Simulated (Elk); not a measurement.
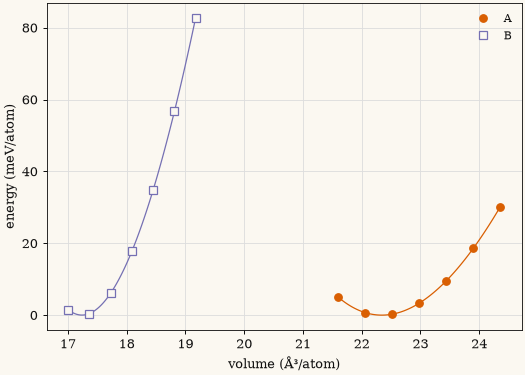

The figure compares two calculations of the energy against volume, each curve from its own zero. The first is for CaS, space group Fm-3m (No. 225).

The cell holds 2 atoms.

How it was computed, with Elk 11.2.3 (patched build): all-electron LAPW DFT, no spin polarisation; energies at scaled volumes of the given cell, shape and fractions fixed, counted from the fit's minimum, third-order Birch-Murnaghan fit. Level: PBEsol.

k mesh 8×8×8; occupations Fermi–Dirac; smearing width 0.05 eV; potentials APW+lo converged; program settings rgkmax 10.

In the second, Ca is replaced by Zr on all its sites, which gives ZrS in the same structure. The second calculation uses k mesh 9×9×9.

> Which of A and B is the second calculation, and what did the change do?

B. The equilibrium volume falls from 22.34 to 17.24 Å³/atom (−23 %) and the bulk modulus rises from 61.6 to 148.5 GPa (+141 %).

V0 and the bulk modulus come from third-order Birch–Murnaghan fits.

Wall time of the runs with 2 atoms in the input: PBEsol single point, 3.9 min on 2 threads of Arm Neoverse V2; PBEsol equation of state, 5.1 min on 2 threads of Arm Neoverse V1. Launch command: `OMP_NUM_THREADS=2 elk`. This isn't a like-for-like benchmark. The hosts were shared, so the times are rough.
